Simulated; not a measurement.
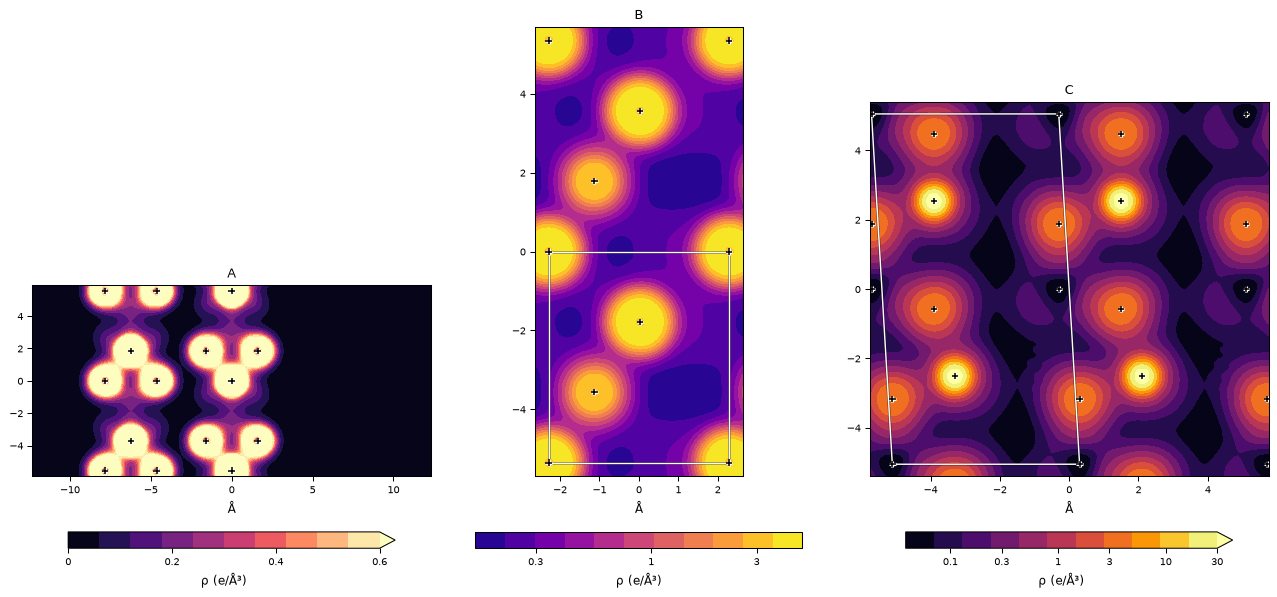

The valence electron density of 3 systems, each on a plane through atoms (crosses mark nuclei in the plane).

Computed with an electronic-structure code, DFT LDA, scalar-relativistic, plane waves, PAW.

System 1: AlGaN₂, the (010) plane of the conventional cell. Space group Cm; a point of a scan over the structure, not its minimum; a structure from a database of computed crystals, not necessarily the ambient phase; not relaxed (largest force 1.1 eV/Å); PAW files of the earlier set (soft_1).

```
Al Ga N
1.0
    -4.67847    2.70112    0.00000
     1.55949    2.70112    0.00000
     0.51983   -0.30012  -10.10587
Al Ga N
4 4 8
Direct
  0.46142 0.50000 0.65282
  0.96142 0.00000 0.65282
  0.40587 0.50000 0.15282
  0.90587 0.00000 0.15282
  0.32266 0.00000 0.90397
  0.82266 0.50000 0.90397
  0.26711 0.00000 0.40397
  0.76711 0.50000 0.40397
  0.23290 0.00000 0.09609
  0.73290 0.50000 0.09609
  0.28845 0.00000 0.59609
  0.78845 0.50000 0.59609
  0.48212 0.50000 0.83912
  0.98212 0.00000 0.83912
  0.42657 0.50000 0.33912
  0.92657 0.00000 0.33912
```

System 2: Ta₂N, the (110) plane of the conventional cell. Space group P-3m1; a point of a scan over the structure, not its minimum; a structure from a database of computed crystals, not necessarily the ambient phase; computed pressure about 9 GPa in this cell; computed without spin polarisation; PAW files of the earlier set (soft_1).

```yaml
crystal:
  lattice:
    - [3.08894, 0.00000, 0.00000]
    - [-1.54447, 2.67510, 0.00000]
    - [0.00000, 0.00000, 4.57812]
  atoms:
    - { symbol: Ta, position: [0.66667, 0.33333, 0.74669] }
    - { symbol: Ta, position: [0.33333, 0.66667, 0.25331] }
    - { symbol: N, position: [0.00000, 0.00000, 0.00000] }
```

System 3: WS₂, the (110) plane of the conventional cell. Space group P-3m1; a point of a scan over the structure, not its minimum; a structure from a database of computed crystals, not necessarily the ambient phase; not relaxed (largest force 1.3 eV/Å); computed pressure about −6 GPa in this cell; PAW files of the earlier set (soft_1).

```yaml
crystal:
  lattice:
    - [3.20766, 0.00000, 0.00000]
    - [-1.60383, 2.77792, 0.00000]
    - [0.00000, 0.00000, 23.94917]
  atoms:
    - { symbol: W, position: [0.33333, 0.66667, 0.63028] }
    - { symbol: W, position: [0.66667, 0.33333, 0.36972] }
    - { symbol: S, position: [0.33333, 0.66667, 0.30289] }
    - { symbol: S, position: [0.66667, 0.33333, 0.56333] }
    - { symbol: S, position: [0.33333, 0.66667, 0.43667] }
    - { symbol: S, position: [0.66667, 0.33333, 0.69711] }
```

### Match each panel to its system.

Panel A is system 3, WS₂: the plane holds W and S. W–S (2.45 Å): ρ is about 0.59 e/Å³ halfway. Panel B is system 2, Ta₂N: the plane holds Ta and N. Ta–N (2.13 Å): the density is about 0.67 e/Å³ at the midpoint. Panel C is system 1, AlGaN₂: the plane holds Al, Ga and N. Al–N (1.88 Å): ρ is about 0.71 e/Å³ halfway.

Run times: 3 timed runs behind this (LDA single point; inputs of 3 to 8 atoms) took 19 to 59 s of wall time each, on 2 threads of Arm Neoverse N1. Launch command: `dft run input.yaml --threads 2 --pin off --max-ram 4096MiB --backend cpu --events-out ev --progress --plain --runs-dir out`. The hosts were shared, and the program was a development build.
